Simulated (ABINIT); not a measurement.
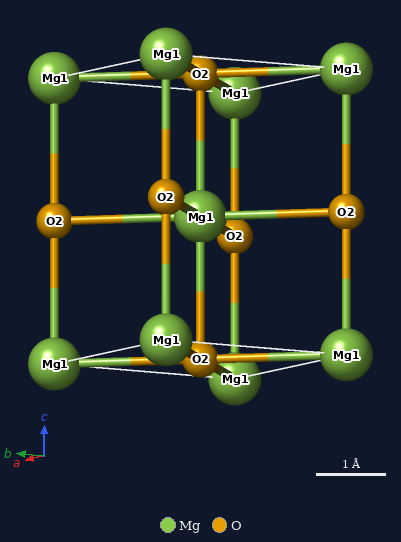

*The structure (ball-and-stick view of the cell 2 times as large as that of the calculation, set on its symmetry axes, seen at an oblique angle; atoms are numbered from 1 in the order of the input). An atom can appear more than once, as a periodic image.*

Near neighbours in the periodic cell (some may lie outside the picture): Mg has 6 O at 2.10 to 2.18 Å; O has 6 Mg at 2.10 to 2.18 Å.

## Single-point calculation of MgO

- system: MgO (I4/mmm, 2 atoms in the cell)
- method: Kohn-Sham DFT of a periodic cell, PBE, JTH PAW PBE v2.0, no spin polarisation (ABINIT 10.8.3)

The structure derives from a Materials Project entry. The geometry was changed: biaxial strain of 4 %.

The input:
```
# Pseudopotentials
pp_dirpath "./"
pseudos "Mg.GGA_PBE-JTH.xml, O.GGA_PBE-JTH.xml"

# Structure
acell 5.7173690393 5.7173690393 5.8283540158
rprim
     0.0000000000     0.7208330649     0.6931087163
     0.7208330649     0.0000000000     0.6931087163
     0.7071067812     0.7071067812     0.0000000000
ntypat 2
znucl 12 8
natom 2
typat 1 2
xred
     0.0000000000     0.0000000000     0.0000000000
     0.5000000000     0.5000000000     0.5000000000
chkprim 0
chksymtnons 0
tolsym 1.0e-6

# Plane-wave basis
ecut 23.0
pawecutdg 45.0
pawxcdev 0

# k points
kptopt 1
ngkpt 11 11 11
nshiftk 1
shiftk 0.0 0.0 0.0

# Exchange and correlation
ixc 11

# Bands and occupations
nband 12
occopt 3
tsmear 0.00183747

# SCF cycle
nstep 100
tolvrs 1.0e-9

# Output
iomode 3
prtwf 0
prteig 0
prtebands 0
enunit 1
prtden 1
prtvha 1
prtvclmb 1
prtpot 1
```

Hardware: 1 thread of Arm Neoverse V2, 24 GiB of memory available, shared host.

Command:
```bash
abinit run.abi > log 2>&1
```

Output:
```
.Version 10.8.3 of ABINIT
 Symmetries : space group I4/m m m (#139); Bravais tI (body-center tetrag.)
================================================================================
 Values of the parameters that define the memory need of the present run
     intxc =       0    ionmov =       0      iscf =      17    lmnmax =       8
     lnmax =       4     mgfft =      27  mpssoang =       2    mqgrid =    3001
     natom =       2  nloc_mem =       2    nspden =       1   nspinor =       1
    nsppol =       1      nsym =      16    n1xccc =       1    ntypat =       2
    occopt =       3   xclevel =       2
       mpw =         724          nfft =       19683          nkpt =         126
 PAW method is used; the additional fine FFT grid is defined by:
   mgfftf=        36    nfftf =     46656
================================================================================
================================================================================

--------------------------------------------------------------------------------
------------- Echo of variables that govern the present computation ------------
--------------------------------------------------------------------------------
 -outvars: echo values of preprocessed input variables --------
            acell      5.7173690393E+00  5.7173690393E+00  5.8283540158E+00 Bohr
              amu      2.43050000E+01  1.59994000E+01
          chkprim           0
      chksymtnons           0
             ecut      2.30000000E+01 Hartree
           enunit           1
                       outvar_i_n : Printing only first  50 k-points.
              ixc          11
                       outvar_i_n : Printing only first  50 k-points.
         kptrlatt       11    0    0      0   11    0      0    0   11
          kptrlen      6.28910594E+01
            natom           2
            nband          12
            ngfft          27      27      27
          ngfftdg          36      36      36
             nkpt         126
            nstep         100
             nsym          16
           ntypat           2
                       prtocc : prtvol=0, do not print more k-points.
           occopt           3
        pawecutdg      4.50000000E+01 Hartree
         pawxcdev           0
        prtebands           0
           prteig           0
           prtpot           1
         prtvclmb           1
           prtvha           1
            prtwf           0
            rprim      0.0000000000E+00  7.2083306490E-01  6.9310871630E-01
                       7.2083306490E-01  0.0000000000E+00  6.9310871630E-01
                       7.0710678120E-01  7.0710678120E-01  0.0000000000E+00
          spgroup         139
           tolsym      1.00000000E-06
           tolvrs      1.00000000E-09
           tsmear      1.83747000E-03 Hartree
            typat      1  2
           useylm           1
                       outvars : Printing only first  50 k-points.
           xangst      0.0000000000E+00  0.0000000000E+00  0.0000000000E+00
                       2.1808814469E+00  2.1808814469E+00  2.0970013914E+00
            xcart      0.0000000000E+00  0.0000000000E+00  0.0000000000E+00
                       4.1212686478E+00  4.1212686478E+00  3.9627583154E+00
             xred      0.0000000000E+00  0.0000000000E+00  0.0000000000E+00
                       5.0000000000E-01  5.0000000000E-01  5.0000000000E-01
            znucl       12.00000    8.00000

================================================================================

 chkinp: Checking input parameters for consistency.

================================================================================
== DATASET  1 ==================================================================

--- !DatasetInfo
iteration_state: {dtset: 1, }
dimensions: {natom: 2, nkpt: 126, mband: 12, nsppol: 1, nspinor: 1, nspden: 1, mpw: 724, }
cutoff_energies: {ecut:  23.0, pawecutdg:  45.0, }
electrons: {nelect:   1.60000000E+01, charge:   0.00000000E+00, occopt:   3.00000000E+00, tsmear:   1.83747000E-03, }
meta: {optdriver: 0, ionmov: 0, optcell: 0, iscf: 17, paral_kgb: 0, }
...

 Exchange-correlation functional for the present dataset will be:
  GGA: Perdew-Burke-Ernzerhof functional - ixc=11
  J.P.Perdew, K.Burke, M.Ernzerhof, PRL 77, 3865 (1996)

 Real(R)+Recip(G) space primitive vectors, cartesian coordinates (Bohr,Bohr^-1):
 R(1)=  0.0000000  4.1212686  3.9627583  G(1)= -0.1213219  0.1213219  0.1261747
 R(2)=  4.1212686  0.0000000  3.9627583  G(2)=  0.1213219 -0.1213219  0.1261747
 R(3)=  4.1212686  4.1212686  0.0000000  G(3)=  0.1213219  0.1213219 -0.1261747
 Unit cell volume ucvol=  1.3461375E+02 bohr^3
 Angles (23,13,12)=  5.93557549E+01  5.93557549E+01  6.12884902E+01 degrees

 Coarse grid specifications (used for wave-functions):

 getcut: wavevector=  0.0000  0.0000  0.0000  ngfft=  27  27  27
         ecut(hartree)=     23.000   => boxcut(ratio)=   2.06963

 Fine grid specifications (used for densities):

 getcut: wavevector=  0.0000  0.0000  0.0000  ngfft=  36  36  36
         ecut(hartree)=     45.000   => boxcut(ratio)=   2.04543

--- Pseudopotential description ------------------------------------------------
- pspini: atom type   1  psp file is ./Mg.GGA_PBE-JTH.xml
 Pseudopotential format is: paw10
 basis_size (lnmax)=  4 (lmn_size=  8), orbitals=   0   0   1   1
 Spheres core radius: rc_sph= 1.90157919
 Shapefunction is SIN type: shapef(r)=[sin(pi*r/rshp)/(pi*r/rshp)]**2
 Radius for shape functions =  1.70710089
 Compensation charge density is not taken into account in XC energy/potential

- pspini: atom type   2  psp file is ./O.GGA_PBE-JTH.xml
 Pseudopotential format is: paw10
 basis_size (lnmax)=  4 (lmn_size=  8), orbitals=   0   0   1   1
 Spheres core radius: rc_sph= 1.41465230
 Shapefunction is SIN type: shapef(r)=[sin(pi*r/rshp)/(pi*r/rshp)]**2
 Radius for shape functions =  1.20231231
 Compensation charge density is not taken into account in XC energy/potential

   2.59069307E+02                                ecore*ucvol(ha*bohr**3)
--------------------------------------------------------------------------------

================================================================================

--- !BeginCycle
iteration_state: {dtset: 1, }
solver: {iscf: 17, nstep: 100, nline: 4, wfoptalg: 10, }
tolerances: {tolvrs: 1.00E-09, }
...

     iter   Etot(hartree)      deltaE(h)  residm     nres2
 ETOT  1  -78.009014737662    -7.801E+01 1.802E+01 1.060E+01
 ETOT  2  -79.854341015137    -1.845E+00 4.064E-02 2.987E+00
 ETOT  3  -79.843649685491     1.069E-02 1.215E-02 8.155E-01
 ETOT  4  -79.843498860398     1.508E-04 1.645E-02 7.944E-02
 ETOT  5  -79.843547934810    -4.907E-05 7.686E-04 3.388E-03
 ETOT  6  -79.843567191980    -1.926E-05 9.300E-04 1.466E-03
 ETOT  7  -79.843561269405     5.923E-06 4.154E-04 5.640E-05
 ETOT  8  -79.843561263609     5.796E-09 1.763E-04 1.371E-05
 ETOT  9  -79.843561266539    -2.930E-09 1.240E-04 2.284E-07
 ETOT 10  -79.843561265094     1.445E-09 7.261E-05 8.410E-09
 ETOT 11  -79.843561265154    -6.044E-11 9.240E-05 9.028E-09
 ETOT 12  -79.843561265155    -6.111E-13 3.023E-05 1.042E-10

 At SCF step   12       nres2   =  1.04E-10 < tolvrs=  1.00E-09 =>converged.

 Cartesian components of stress tensor (hartree/bohr^3)
  sigma(1 1)=  2.17904193E-04  sigma(3 2)=  7.95603080E-14
  sigma(2 2)=  2.17904193E-04  sigma(3 1)=  7.95610744E-14
  sigma(3 3)=  1.44717568E-05  sigma(2 1)= -1.53000546E-13

--- !ResultsGS
iteration_state: {dtset: 1, }
comment   : Summary of ground state results
lattice_vectors:
- [  0.0000000,   4.1212686,   3.9627583, ]
- [  4.1212686,   0.0000000,   3.9627583, ]
- [  4.1212686,   4.1212686,   0.0000000, ]
lattice_lengths: [   5.71737,    5.71737,    5.82835, ]
lattice_angles: [ 59.356,  59.356,  61.288, ] # degrees, (23, 13, 12)
lattice_volume:   1.3461375E+02
convergence: {deltae: -6.111E-13, res2:  1.042E-10, residm:  3.023E-05, diffor: null, }
etotal    :  -7.98435613E+01
entropy   :   0.00000000E+00
fermie    :   2.45734926E-01
cartesian_stress_tensor: # hartree/bohr^3
- [  2.17904193E-04,  -1.53000546E-13,   7.95610744E-14, ]
- [ -1.53000546E-13,   2.17904193E-04,   7.95603080E-14, ]
- [  7.95610744E-14,   7.95603080E-14,   1.44717568E-05, ]
pressure_GPa:  -4.4159E+00
xred      :
- [  0.0000E+00,   0.0000E+00,   0.0000E+00, Mg]
- [  5.0000E-01,   5.0000E-01,   5.0000E-01,  O]
cartesian_forces: # hartree/bohr
- [ -0.00000000E+00,  -0.00000000E+00,  -0.00000000E+00, ]
- [ -0.00000000E+00,  -0.00000000E+00,  -0.00000000E+00, ]
force_length_stats: {min:   0.00000000E+00, max:   0.00000000E+00, mean:   0.00000000E+00, }
...

 Integrated electronic density in atomic spheres:
 ------------------------------------------------
 Atom  Sphere_radius  Integrated_density
    1        1.90158          8.25783683
    2        1.41465          4.57343609

================================================================================

 ----iterations are completed or convergence reached----

 Mean square residual over all n,k,spin=   35.254E-09; max=  30.228E-06
 reduced coordinates (array xred) for    2 atoms
       0.000000000000      0.000000000000      0.000000000000
       0.500000000000      0.500000000000      0.500000000000
 rms dE/dt=  0.0000E+00; max dE/dt=  0.0000E+00; dE/dt below (all hartree)
    1       0.000000000000      0.000000000000      0.000000000000
    2       0.000000000000      0.000000000000      0.000000000000

 cartesian coordinates (angstrom) at end:
    1      0.00000000000000     0.00000000000000     0.00000000000000
    2      2.18088144693716     2.18088144693716     2.09700139142595

 cartesian forces (hartree/bohr) at end:
    1     -0.00000000000000    -0.00000000000000    -0.00000000000000
    2     -0.00000000000000    -0.00000000000000    -0.00000000000000
 frms,max,avg= 0.0000000E+00 0.0000000E+00   0.000E+00  0.000E+00  0.000E+00 h/b

 cartesian forces (eV/Angstrom) at end:
    1     -0.00000000000000    -0.00000000000000    -0.00000000000000
    2     -0.00000000000000    -0.00000000000000    -0.00000000000000
 frms,max,avg= 0.0000000E+00 0.0000000E+00   0.000E+00  0.000E+00  0.000E+00 e/A
 length scales=  5.717369039300  5.717369039300  5.828354015800 bohr
              =  3.025501399867  3.025501399867  3.084232120144 angstroms
 Fermi (or HOMO) energy (eV) =   6.68679   Average Vxc (eV)= -10.49973
 Eigenvalues (   eV  ) for nkpt= 126  k points:
 kpt#   1, nband= 12, wtk=  0.00075, kpt=  0.0000  0.0000  0.0000 (reduced coord)
 -67.61035  -34.34676  -34.34676  -34.32239  -12.06578    4.80159    4.90041    4.90041
   8.98143   20.19312   20.19312   20.58568
 prteigrs : prtvol=0 or 1, do not print more k-points.

--- !EnergyTerms
iteration_state     : {dtset: 1, }
comment             : Components of total free energy in Hartree
kinetic             :  1.12239951762795E+01
hartree             :  1.50981152803815E+01
xc                  : -4.24816728571349E+00
Ewald energy        : -4.63374107655323E+01
psp_core            :  1.92453818373170E+00
local_psp           : -4.94367455589865E+01
PAW spherical_terms : -8.06788401923941E+00
internal            : -7.98435589890791E+01
'-kT*entropy'       :  1.25327346604707E-15
total_energy        : -7.98435589890791E+01
total_energy_eV     : -2.17265392290560E+03
...

--- !EnergyTermsDC
iteration_state     : {dtset: 1, }
comment             : '"Double-counting" decomposition of free energy'
band_energy         : -1.26847261551733E+01
Ewald energy        : -4.63374107655323E+01
psp_core            :  1.92453818373170E+00
xc_dc               : -1.38307180838192E+01
PAW spherical_terms : -8.91524444436188E+00
internal            : -7.98435612651549E+01
'-kT*entropy'       :  1.25327346604707E-15
total_energy_dc     : -7.98435612651549E+01
total_energy_dc_eV  : -2.17265398484078E+03
...

--- !EnergyTermsWithPAWCore
iteration_state     : {dtset: 1, }
comment             : 'Components of total free energy, including PAW core contributions'
Total energy        : -2.75715161147850E+02
Total energy DC     : -2.75715163423925E+02
Total energy (eV)   : -7.50259174386703E+03
Total energy DC (eV): -7.50259180580221E+03
...

 Cartesian components of stress tensor (hartree/bohr^3)
  sigma(1 1)=  2.17904193E-04  sigma(3 2)=  7.95603080E-14
  sigma(2 2)=  2.17904193E-04  sigma(3 1)=  7.95610744E-14
  sigma(3 3)=  1.44717568E-05  sigma(2 1)= -1.53000546E-13

-Cartesian components of stress tensor (GPa)         [Pressure= -4.4159E+00 GPa]
- sigma(1 1)=  6.41096269E+00  sigma(3 2)=  2.34074508E-09
- sigma(2 2)=  6.41096269E+00  sigma(3 1)=  2.34076762E-09
- sigma(3 3)=  4.25773784E-01  sigma(2 1)= -4.50143148E-09

== END DATASET(S) ==============================================================
================================================================================

 -outvars: echo values of variables after computation  --------
            acell      5.7173690393E+00  5.7173690393E+00  5.8283540158E+00 Bohr
           etotal     -7.9843561265E+01
            fcart     -0.0000000000E+00 -0.0000000000E+00 -0.0000000000E+00
                      -0.0000000000E+00 -0.0000000000E+00 -0.0000000000E+00
            rprim      0.0000000000E+00  7.2083306490E-01  6.9310871630E-01
                       7.2083306490E-01  0.0000000000E+00  6.9310871630E-01
                       7.0710678120E-01  7.0710678120E-01  0.0000000000E+00
           strten      2.1790419291E-04  2.1790419291E-04  1.4471756768E-05
                       7.9560307994E-14  7.9561074430E-14 -1.5300054635E-13
           xangst      0.0000000000E+00  0.0000000000E+00  0.0000000000E+00
                       2.1808814469E+00  2.1808814469E+00  2.0970013914E+00
             xred      0.0000000000E+00  0.0000000000E+00  0.0000000000E+00
                       5.0000000000E-01  5.0000000000E-01  5.0000000000E-01
 Calculation completed.
```

Key numbers:

```tsv
quantity	value
outcome	converged
space group (tolerance 0.01 Å)	I4/mmm (139)
electrons treated	16
free energy	−2172.6540 eV
Fermi energy	6.687 eV
gap on the k-point mesh	4.08 eV
pressure	−4.42 GPa
largest force (length of the vector)	under 0.001 eV/Å
wall time	29 s
peak memory	0.11 GiB
```
